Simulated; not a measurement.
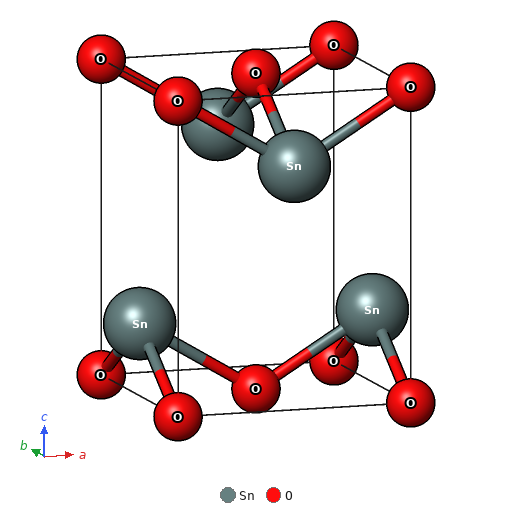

System: interstitial (added C) in SnO. The picture shows the cell.

The given structure:
```
CELL_PARAMETERS angstrom
3.86830 0.00000 0.00000
0.00000 3.86830 0.00000
0.00000 0.00000 5.06620
ATOMIC_POSITIONS crystal
Sn 0.00000 0.50000 0.22880
Sn 0.50000 0.00000 0.77120
O 0.50000 0.50000 0.00000
O 0.00000 0.00000 0.00000
```

Calculation: charge states of a point defect in a periodic supercell, each relaxed, energies over the elements' standard states with the Fermi level at the host's valence band top, point-charge and potential alignment terms added, no band filling term, levels over that top; plane waves with PAW datasets; energies extrapolated to zero smearing. Level: PBE, no spin polarisation.

```
                   setting                                                value
   host atoms in supercell                                                   32
               wave cutoff                                               420 eV
                    k mesh                                                3×3×3
               occupations                                             Gaussian
            smearing width                                              0.02 eV
                   k shift                               (0, 0, 0) (mesh steps)
        start displacement                                               0.06 Å
               defect kind                                         interstitial
           removed element                                                 none
             added element                                                    C
              defect place  (0, 0.5, 0.7083) (fraction of the host cell vector)
                  host gap                                             0.494 eV
static dielectric xx yy zz                                (22.13, 22.13, 11.77)
```

Predict the formation energy of each charge state against the Fermi level.

Of the charges run, 0 is the lowest at every Fermi level in the gap, so no transition level between them lies inside it. Of the charges run, the lowest is 0 at the valence band top, 0 at mid-gap and 0 at the conduction band bottom, 0.49 eV higher. With the Fermi level at mid-gap the formation energy is 4.6 eV against the elements' standard states.

```tsv
charge	formation energy with the Fermi level at the valence band top (eV)
+2	4.97
0	4.63
```

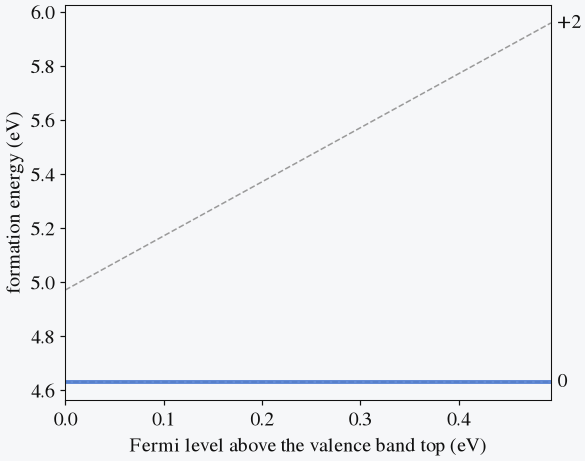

The thick line follows the lowest charge state; the axis spans the host's computed gap.

Caveats: a crossing between the sampled k points may be missed; charged cell in a neutralising background; coarse k mesh; odd k mesh can miss points on the zone edge; potential alignment in doubt; random start near the defect, other minima possible; small supercell.

Wall times: PBE single point (32 atoms), 25 s on 4 threads of Intel Xeon at 2.5 GHz (Skylake/Cascade Lake); PBE relaxation (2 runs, 33 atoms), 11 to 26 min each on 4 threads of Intel Xeon Platinum 8375C (Ice Lake). Launch command: `dft run input.yaml --threads 4 --pin off --max-ram 10240MiB --backend cpu --events-out ev --progress --plain --runs-dir out`. Each time covers all that its run computed. The machines were shared with other jobs. The program was a development build.
